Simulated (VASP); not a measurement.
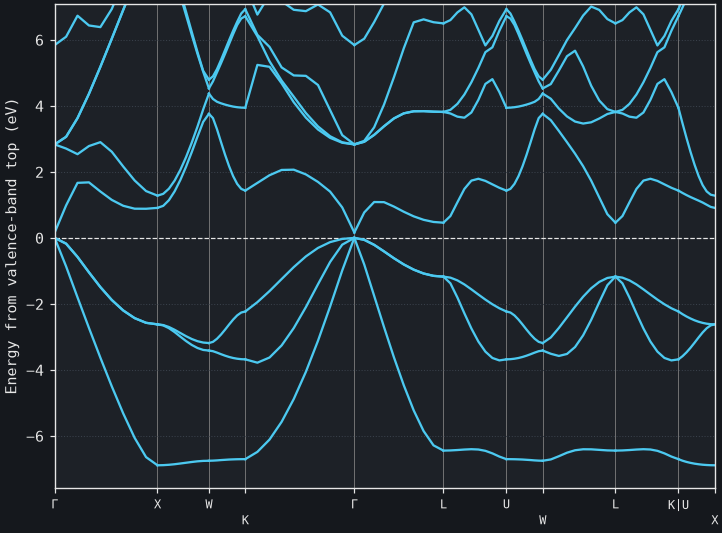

What does this figure show?

Band structure of zincblende GaSb, space group F-43m, 2 atoms in the primitive cell (cubic a = 6.118 Å). Computed with VASP 6.6.1: TPSS, VASP PAW PBE potentials, release 64 (Sb, Ga_d), no spin polarisation, no spin-orbit coupling, 8×8×8 k mesh, 520 eV cutoff, Fermi-Dirac smearing of 0.05 eV. Energies are counted from the top of the valence band.

The bands leave a gap. The gap along this path is 0.16 eV and direct: both edges lie at Γ. Three bands meet at the valence-band top at Γ: it is triply degenerate (spin aside). The top valence band spans 3.2 eV and the lowest conduction band 3.6 eV. The direct gaps are 3.66 eV at U, 0.16 eV at Γ and 3.66 eV at K.

The PAW data sets were made with another functional. Spin-orbit coupling is left out, which matters for Sb and can close so small a gap. LDA, GGA and most meta-GGA functionals understate gaps.

The TPSS band structure behind this (2 atoms in its input) needed 5 min of wall time on one MPI rank of Intel Xeon Platinum 8559C (Emerald Rapids). The command was `mpirun -np 1 vasp_std > vasp.out`. The host was shared, so the time is rough.
